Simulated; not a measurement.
## Geometry relaxation, with input and output: Ge24H20C3O (part 4 of 4)

Continued. System: Ge24H20C3O (slab, 48 atoms in the cell). Method: DFT PBE+D3(BJ), scalar-relativistic, plane waves, PAW, no spin polarisation; cutoff 420 eV, 3×3×1 k-mesh, Gaussian smearing of 0.1 eV. The structure derives from an entry of the Crystallography Open Database. The input holds or restrains some coordinates. It belongs to a series of runs on one base structure; here: 1 iPrOH a cell, inverted, over a bridge H-H site.

## Output, continued
```
--- Relaxed structure (37 steps of the walk, 37 accepted, 0 SCFs on fresh bases) ---
  F+E_penalty+E_count = -104720.68936178 eV   max|allowed force component| = 2.829e-2 eV/Å
  atoms:
    - { symbol: Ge, position: [0.49999999999999994, 0.24999999999999997, 0.2800941018] }
    - { symbol: Ge, position: [0.49999999999999994, 0.7499999999999999, 0.2800941018] }
    - { symbol: Ge, position: [0.0, 0.24999999999999997, 0.2800941018] }
    - { symbol: Ge, position: [0.0, 0.7499999999999999, 0.2800941018] }
    - { symbol: Ge, position: [0.49999999999999994, 0.49999999999999994, 0.32501985359999996] }
    - { symbol: Ge, position: [0.49999999999999994, 0.0, 0.32501985359999996] }
    - { symbol: Ge, position: [0.0, 0.49999999999999994, 0.32501985359999996] }
    - { symbol: Ge, position: [0.0, 0.0, 0.32501985359999996] }
    - { symbol: Ge, position: [0.7499999999999999, 0.49999999999999994, 0.3699456053] }
    - { symbol: Ge, position: [0.7499999999999999, 0.0, 0.3699456053] }
    - { symbol: Ge, position: [0.24999999999999997, 0.49999999999999994, 0.3699456053] }
    - { symbol: Ge, position: [0.24999999999999997, 0.0, 0.3699456053] }
    - { symbol: Ge, position: [0.7497034832015721, 0.7500829216271061, 0.4122028661289086] }
    - { symbol: Ge, position: [0.7497080726393824, 0.24991837781954396, 0.41251695790373083] }
    - { symbol: Ge, position: [0.2502223876546926, 0.7500944260816313, 0.41687211611484615] }
    - { symbol: Ge, position: [0.25032994052241414, 0.2498913757170214, 0.41712862250956095] }
    - { symbol: Ge, position: [-0.010435987737714472, 0.7508054367157083, 0.4599198836075085] }
    - { symbol: Ge, position: [-0.010286989046201202, 0.249055651448729, 0.46041202825609684] }
    - { symbol: Ge, position: [0.5103770015250718, 0.7499626148113767, 0.46000786429930757] }
    - { symbol: Ge, position: [0.5103867594141434, 0.2499550021611152, 0.46054997956207755] }
    - { symbol: Ge, position: [0.9058939294973858, -0.0009193761450159394, 0.5000614603905698] }
    - { symbol: Ge, position: [0.9038085701889951, 0.500716114086361, 0.4990255444915507] }
    - { symbol: Ge, position: [0.5925323652534992, -0.00103063484053546, 0.5000211926929485] }
    - { symbol: Ge, position: [0.5910829491767128, 0.5009558475879762, 0.5000481205140137] }
    - { symbol: H, position: [0.35029111236127997, 0.2500870892580405, 0.25004787475145224] }
    - { symbol: H, position: [0.3502773322690343, 0.7499052622275942, 0.2500532681952446] }
    - { symbol: H, position: [0.8473056930237151, 0.2500621699081129, 0.2510910945759438] }
    - { symbol: H, position: [0.8473462570167591, 0.7499380689399145, 0.2510758440142448] }
    - { symbol: H, position: [0.6526931777136672, 0.2500572753284811, 0.2510915574202094] }
    - { symbol: H, position: [0.6527095081150903, 0.7499256454496772, 0.2510956718564068] }
    - { symbol: H, position: [0.14969380139752114, 0.2500574952668362, 0.250042723559951] }
    - { symbol: H, position: [0.1497794415859383, 0.7499453521179531, 0.25007171204898365] }
    - { symbol: H, position: [0.9706009377609702, -0.0033363724626792853, 0.5461944487066654] }
    - { symbol: H, position: [0.9644893476825148, 0.5030591630818101, 0.5458228146181369] }
    - { symbol: H, position: [0.5291842360238771, -0.003612519274537437, 0.5462295505265957] }
    - { symbol: H, position: [0.5287402597753073, 0.5046468769574628, 0.5461956223950234] }
    - { symbol: C, position: [0.25165849836659493, 0.24890789957810372, 0.583089289078832] }
    - { symbol: C, position: [0.24951367036984218, 0.39646807586831284, 0.6132110011901761] }
    - { symbol: C, position: [0.39770161868462167, 0.39678071779725377, 0.6428889224342043] }
    - { symbol: O, position: [0.2547627500331178, 0.5513209921795258, 0.5905573407936352] }
    - { symbol: H, position: [0.24474530816061243, 0.13099980874495717, 0.6004203140395239] }
    - { symbol: H, position: [0.366379952857941, 0.2490960458916294, 0.5643297254270286] }
    - { symbol: H, position: [0.14577845809327097, 0.253390194604072, 0.561227887855172] }
    - { symbol: H, position: [0.1342181400077747, 0.3919366562483142, 0.6321817008138054] }
    - { symbol: H, position: [0.5137580993617262, 0.4020687162309899, 0.6246917466992343] }
    - { symbol: H, position: [0.39332212444506076, 0.5047820718047008, 0.6639282586768248] }
    - { symbol: H, position: [0.39904155803966396, 0.2837522753496223, 0.662198787908559] }
    - { symbol: H, position: [0.1593486022772825, 0.5533250500047091, 0.5716666667995964] }
```

## Trajectory as extended XYZ (Å, eV, eV/Å), 2 of the 37 frames kept, from step=1 to step=37
```
48
Lattice="8.0601 0.0000 0.0000 0.0000 8.0601 0.0000 0.0000 0.0000 31.7156" Properties=species:S:1:pos:R:3:forces:R:3 step=1 energy=-104720.46144
Ge    4.0301    2.0150    8.8833   -0.1266  -0.0015   0.2317
Ge    4.0301    6.0451    8.8833   -0.1267   0.0015   0.2314
Ge    0.0000    2.0150    8.8833    0.1276  -0.0019   0.2318
Ge    0.0000    6.0451    8.8833    0.1277   0.0019   0.2315
Ge    4.0301    4.0301   10.3082    0.1044   0.0006  -0.1794
Ge    4.0301    0.0000   10.3082    0.1040  -0.0005  -0.1785
Ge    0.0000    4.0301   10.3082   -0.1047   0.0007  -0.1804
Ge    0.0000    0.0000   10.3082   -0.1047  -0.0006  -0.1798
Ge    6.0451    4.0301   11.7330    0.0021  -0.0009  -0.4803
Ge    6.0451    0.0000   11.7330    0.0059   0.0008  -0.4848
Ge    2.0150    4.0301   11.7330   -0.0011  -0.0009   0.3842
Ge    2.0150    0.0000   11.7330   -0.0018   0.0009   0.3812
Ge    6.0451    6.0451   13.0805   -0.0047   0.0062  -0.0159
Ge    6.0451    2.0150   13.0805   -0.0051  -0.0056  -0.0146
Ge    2.0150    6.0451   13.2244    0.0027   0.0080   0.0067
Ge    2.0150    2.0150   13.2244    0.0031  -0.0079   0.0100
Ge   -0.0832    6.0451   14.5982    0.0014  -0.0086  -0.0260
Ge   -0.0832    2.0150   14.5982    0.0050   0.0085  -0.0219
Ge    4.1133    6.0451   14.5982    0.0098  -0.0144  -0.0261
Ge    4.1133    2.0150   14.5982    0.0071   0.0143  -0.0240
Ge    7.3116    0.0000   15.8539   -0.0310   0.0011   0.0153
Ge    7.3116    4.0301   15.8539   -0.0502   0.0004   0.0250
Ge    4.7786    0.0000   15.8539    0.0189   0.0000   0.0284
Ge    4.7786    4.0301   15.8539    0.0282   0.0033   0.0789
H     2.8239    2.0150    7.9299   -0.0035   0.0005   0.0024
H     2.8239    6.0451    7.9299   -0.0035  -0.0005   0.0024
H     6.8309    2.0150    7.9616   -0.0056   0.0006   0.0026
H     6.8309    6.0451    7.9616   -0.0056  -0.0006   0.0026
H     5.2593    2.0150    7.9616    0.0057   0.0005   0.0028
H     5.2593    6.0451    7.9616    0.0056  -0.0006   0.0027
H     1.2062    2.0150    7.9299    0.0033   0.0008   0.0018
H     1.2062    6.0451    7.9299    0.0033  -0.0008   0.0018
H     7.8294    0.0000   17.3199    0.0148  -0.0009   0.0207
H     7.8294    4.0301   17.3199   -0.0085   0.0036  -0.0084
H     4.2608    0.0000   17.3199   -0.0110  -0.0019   0.0158
H     4.2608    4.0301   17.3199    0.0619   0.0146  -0.0924
C     2.2415    3.6035   19.2600   -0.2390  -0.2054  -0.1733
C     2.0079    4.6612   20.3415   -0.6066  -1.0890   0.0997
C     2.2825    4.0839   21.7289   -0.0090   0.1796   0.2734
O     2.8530    5.7604   20.1259    0.0656   1.4451  -0.7494
H     1.5760    2.7295   19.4261    0.2404   0.2283  -0.1518
H     3.2991    3.2631   19.2715   -0.3887   0.1263   0.0151
H     2.0150    4.0301   18.2599    0.0994  -0.2305   0.2599
H     0.9423    4.9873   20.3059    0.1941  -0.1013   0.0048
H     3.3379    3.7452   21.8077   -0.3761   0.1056  -0.0181
H     2.0987    4.8604   22.5015    0.1175  -0.3237  -0.2216
H     1.6086    3.2234   21.9287    0.3036   0.3170  -0.0811
H     2.4659    6.2754   19.3703    0.5506  -0.4744   0.7446
48
Lattice="8.0601 0.0000 0.0000 0.0000 8.0601 0.0000 0.0000 0.0000 31.7156" Properties=species:S:1:pos:R:3:forces:R:3 step=37 energy=-104720.68936
Ge    4.0301    2.0150    8.8833   -0.1277  -0.0007   0.2340
Ge    4.0301    6.0451    8.8833   -0.1242   0.0006   0.2368
Ge    0.0000    2.0150    8.8833    0.1266  -0.0005   0.2339
Ge    0.0000    6.0451    8.8833    0.1243   0.0004   0.2371
Ge    4.0301    4.0301   10.3082    0.1027  -0.0076  -0.1778
Ge    4.0301    0.0000   10.3082    0.1024   0.0074  -0.1803
Ge    0.0000    4.0301   10.3082   -0.1015  -0.0086  -0.1782
Ge    0.0000    0.0000   10.3082   -0.1012   0.0087  -0.1789
Ge    6.0451    4.0301   11.7330    0.0022  -0.0268  -0.4916
Ge    6.0451    0.0000   11.7330    0.0006   0.0272  -0.5066
Ge    2.0150    4.0301   11.7330   -0.0047  -0.0155   0.3946
Ge    2.0150    0.0000   11.7330   -0.0048   0.0149   0.3828
Ge    6.0427    6.0458   13.0733    0.0009   0.0001   0.0000
Ge    6.0428    2.0144   13.0832    0.0014   0.0003   0.0004
Ge    2.0168    6.0459   13.2213   -0.0002  -0.0001   0.0002
Ge    2.0177    2.0142   13.2295   -0.0004   0.0003   0.0000
Ge   -0.0841    6.0516   14.5866   -0.0005   0.0002  -0.0010
Ge   -0.0829    2.0074   14.6022   -0.0001  -0.0003   0.0002
Ge    4.1137    6.0448   14.5894    0.0000  -0.0003  -0.0001
Ge    4.1138    2.0147   14.6066   -0.0002  -0.0001   0.0007
Ge    7.3016   -0.0074   15.8597    0.0003   0.0000   0.0001
Ge    7.2848    4.0358   15.8269   -0.0005  -0.0001  -0.0041
Ge    4.7759   -0.0083   15.8585    0.0005   0.0001  -0.0004
Ge    4.7642    4.0378   15.8593    0.0005  -0.0004   0.0023
H     2.8234    2.0157    7.9304    0.0001   0.0000  -0.0001
H     2.8233    6.0443    7.9306    0.0001   0.0001  -0.0001
H     6.8294    2.0155    7.9635    0.0002   0.0000  -0.0002
H     6.8297    6.0446    7.9630    0.0002   0.0000  -0.0001
H     5.2608    2.0155    7.9635    0.0000   0.0000   0.0000
H     5.2609    6.0445    7.9636   -0.0001   0.0001  -0.0001
H     1.2066    2.0155    7.9302   -0.0001   0.0000  -0.0001
H     1.2072    6.0447    7.9312   -0.0002   0.0000  -0.0001
H     7.8232   -0.0269   17.3229   -0.0004  -0.0005  -0.0003
H     7.7739    4.0547   17.3111   -0.0019  -0.0003   0.0002
H     4.2653   -0.0291   17.3240   -0.0004  -0.0002   0.0004
H     4.2617    4.0675   17.3229   -0.0003  -0.0002  -0.0011
C     2.0284    2.0062   18.4930   -0.0004   0.0028  -0.0192
C     2.0111    3.1956   19.4483    0.0082   0.0119   0.0093
C     3.2055    3.1981   20.3896   -0.0092   0.0055  -0.0250
O     2.0534    4.4437   18.7299    0.0026  -0.0136   0.0153
H     1.9727    1.0559   19.0427   -0.0018   0.0069  -0.0094
H     2.9531    2.0078   17.8980   -0.0283   0.0018   0.0183
H     1.1750    2.0424   17.7997    0.0255  -0.0044   0.0240
H     1.0818    3.1591   20.0500    0.0216  -0.0025  -0.0137
H     4.1410    3.2407   19.8125   -0.0191   0.0012   0.0133
H     3.1702    4.0686   21.0569    0.0044  -0.0052  -0.0116
H     3.2163    2.2871   21.0020   -0.0009   0.0030  -0.0068
H     1.2844    4.4599   18.1307    0.0035  -0.0058   0.0030
```

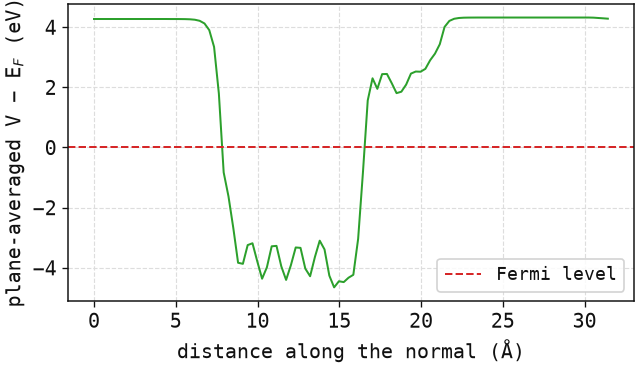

**Figure 1.** Plane average of the electrostatic potential energy of an electron across the cell, from the Fermi level. The vacuum level lies 4.32 eV above the Fermi level on the upper side and 4.27 eV on the lower.

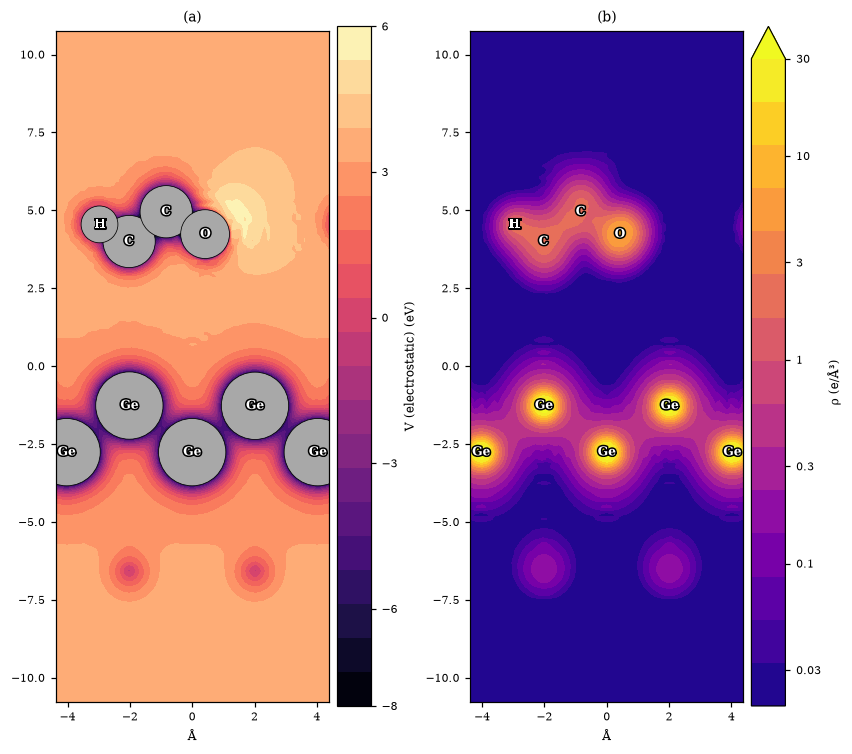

**Figure 2.** (a) electrostatic potential (local pseudopotential plus Hartree) felt by an electron; (b) valence pseudo-density on the (100) plane of the calculation cell, a cut from vacuum to vacuum. Grey discs, where drawn, cover atomic cores. C–H (1.10 Å): ρ is about 1.9 e/Å³ halfway. C–O (1.44 Å): the density is about 1.9 e/Å³ at the midpoint. C–C (1.53 Å): ρ at the midpoint is about 1.7 e/Å³. The density dies away to nearly zero in the vacuum. The fields are those of the smooth PAW valence density.

The run was set up as follows.

## The input
```yaml
crystal:
  lattice:
    - [8.0601468097, 0.0, 0.0]
    - [0.0, 8.0601468097, 0.0]
    - [0.0, 0.0, 31.715576495]
  atoms:
    - { symbol: Ge, position: [0.5, 0.25, 0.2800941018] }
    - { symbol: Ge, position: [0.5, 0.75, 0.2800941018] }
    - { symbol: Ge, position: [0.0, 0.25, 0.2800941018] }
    - { symbol: Ge, position: [0.0, 0.75, 0.2800941018] }
    - { symbol: Ge, position: [0.5, 0.5, 0.3250198536] }
    - { symbol: Ge, position: [0.5, 0.0, 0.3250198536] }
    - { symbol: Ge, position: [0.0, 0.5, 0.3250198536] }
    - { symbol: Ge, position: [0.0, 0.0, 0.3250198536] }
    - { symbol: Ge, position: [0.75, 0.5, 0.3699456053] }
    - { symbol: Ge, position: [0.75, 0.0, 0.3699456053] }
    - { symbol: Ge, position: [0.25, 0.5, 0.3699456053] }
    - { symbol: Ge, position: [0.25, 0.0, 0.3699456053] }
    - { symbol: Ge, position: [0.75, 0.75, 0.4124300303] }
    - { symbol: Ge, position: [0.75, 0.25, 0.4124300303] }
    - { symbol: Ge, position: [0.25, 0.75, 0.4169677757] }
    - { symbol: Ge, position: [0.25, 0.25, 0.4169677757] }
    - { symbol: Ge, position: [-0.0103276281, 0.75, 0.4602862407] }
    - { symbol: Ge, position: [-0.0103276281, 0.25, 0.4602862407] }
    - { symbol: Ge, position: [0.5103276281, 0.75, 0.4602862407] }
    - { symbol: Ge, position: [0.5103276281, 0.25, 0.4602862407] }
    - { symbol: Ge, position: [0.9071269775, 0.0, 0.4998769207] }
    - { symbol: Ge, position: [0.9071269775, 0.5, 0.4998769207] }
    - { symbol: Ge, position: [0.5928730225, 0.0, 0.4998769207] }
    - { symbol: Ge, position: [0.5928730225, 0.5, 0.4998769207] }
    - { symbol: H, position: [0.3503496145, 0.25, 0.2500313211] }
    - { symbol: H, position: [0.3503496145, 0.75, 0.2500313211] }
    - { symbol: H, position: [0.8474963075, 0.25, 0.2510317414] }
    - { symbol: H, position: [0.8474963075, 0.75, 0.2510317414] }
    - { symbol: H, position: [0.6525036925, 0.25, 0.2510317414] }
    - { symbol: H, position: [0.6525036925, 0.75, 0.2510317414] }
    - { symbol: H, position: [0.1496503855, 0.25, 0.2500313211] }
    - { symbol: H, position: [0.1496503855, 0.75, 0.2500313211] }
    - { symbol: H, position: [0.9713773851, 0.0, 0.5461001022] }
    - { symbol: H, position: [0.9713773851, 0.5, 0.5461001022] }
    - { symbol: H, position: [0.5286226149, 0.0, 0.5461001022] }
    - { symbol: H, position: [0.5286226149, 0.5, 0.5461001022] }
    - { symbol: C, position: [0.2780944396, 0.4470766001, 0.6072719368] }
    - { symbol: C, position: [0.2491136149, 0.5783040233, 0.6413719003] }
    - { symbol: C, position: [0.2831799879, 0.5066770573, 0.6851169667] }
    - { symbol: O, position: [0.3539661683, 0.7146795377, 0.6345739788] }
    - { symbol: H, position: [0.1955347826, 0.3386421621, 0.6125091111] }
    - { symbol: H, position: [0.4093105526, 0.4048393308, 0.6076345347] }
    - { symbol: H, position: [0.25, 0.5, 0.5757385356] }
    - { symbol: H, position: [0.1169112725, 0.6187605024, 0.6402494235] }
    - { symbol: H, position: [0.4141228298, 0.4646599339, 0.6876015503] }
    - { symbol: H, position: [0.260379082, 0.6030138315, 0.7094772365] }
    - { symbol: H, position: [0.1995685983, 0.3999212833, 0.6914167103] }
    - { symbol: H, position: [0.3059357122, 0.7785712918, 0.6107497232] }
basis:
  ecutwfc: 420
kpoints:
  mp_grid: { grid: [3, 3, 1] }
hamiltonian:
  xc: pbe
  dispersion: d3bj
scf:
  occupations: { method: gaussian, width: 0.1 }
output:
  forces: true
  eigenvalues: true
  write_density: true
  write_potential: true
  elf: true
  volumetric_format: npy
relax:
  adjacent_minimum: "off"
  f_tol: 0.04
  max_steps: 100
  constraints: [{ sites: [0, 1, 2, 3, 4, 5, 6, 7, 8, 9, 10, 11] }]
efield:
  axis: 3
  dipole_correction: true
  ramp_width: 0.04
```

Command:
```bash
dft run input.yaml --threads 8 --pin off --max-ram 20480MiB --backend cpu --events-out ev --progress --plain --runs-dir out
```

## Summary

- outcome: converged under the restraints of the input
- electrons treated: 374
- free energy: −104720.6894 eV
- vacuum level above the Fermi level, top face: 4.32 eV
- vacuum level above the Fermi level, bottom face: 4.27 eV
- Fermi energy: −0.597 eV
- gap on the k-point mesh: 0.92 eV
- final volume: 2060.43 Å³
- work function (upper face): 4.32 eV
- largest force (length of the vector) at the end, held atoms and coordinates included: 0.507 eV/Å
- hardware: 8 threads of Intel Xeon (Sapphire Rapids), 64 GiB of memory available, shared host
- wall time: 23 min (CPU time 2.9 h)
- peak memory: 9.2 GiB

## Notes

The electronic state found may not be the lowest one. Notes on the run: the exchange-correlation potential is rough where the density is thin.
